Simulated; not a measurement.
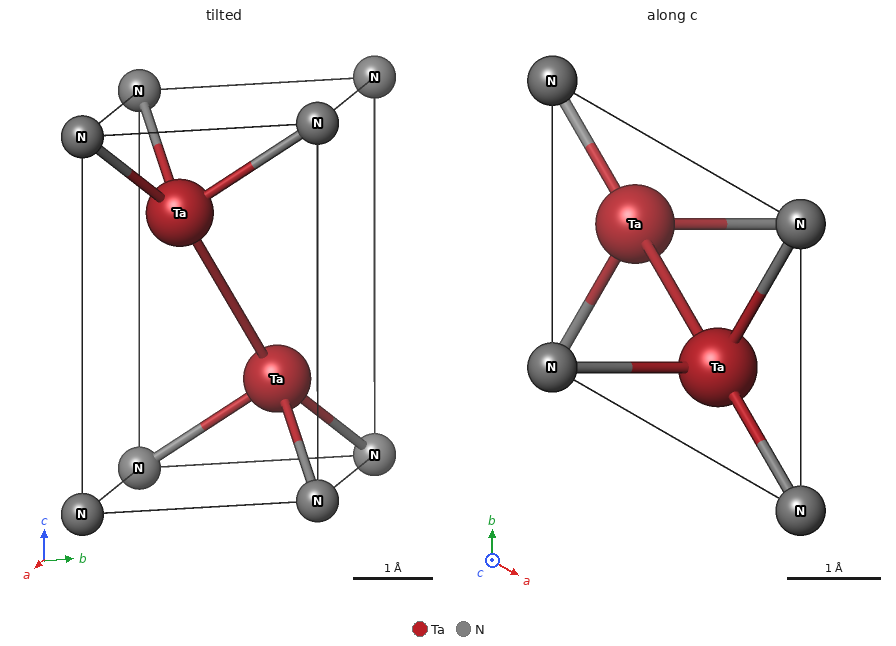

Ball-and-stick representation of a periodic structure, projected slightly off an axis and along the c axis. The edges of the conventional unit cell are marked.

The lattice constants are a = 3.11 Å, b = 3.11 Å, c = 4.87 Å, α = 90.00°, β = 90.00°, γ = 120.00°.

Bond cut-offs: N–Ta up to 2.75 Å, Ta–Ta up to 3.13 Å (cut-off distances).

> Work out the formula from the picture.

Ta2N. The cell holds 2 Ta, 1 N, counting shared atoms by their share.

> What space-group symmetry does the structure have?

P-3m1 (No. 164), with Ta on 2d and N on 1a.

Its origin is a structure listed in the Materials Project. The picture shows the end point of a geometry optimisation with DFT PBE, scalar-relativistic, plane waves, PAW.

The PBE cell relaxation behind this (3 atoms in its input) needed 3.5 min of wall time on 2 threads of Arm Neoverse V1, with a peak memory of 0.75 GiB. The host was shared, and the program was a development build.
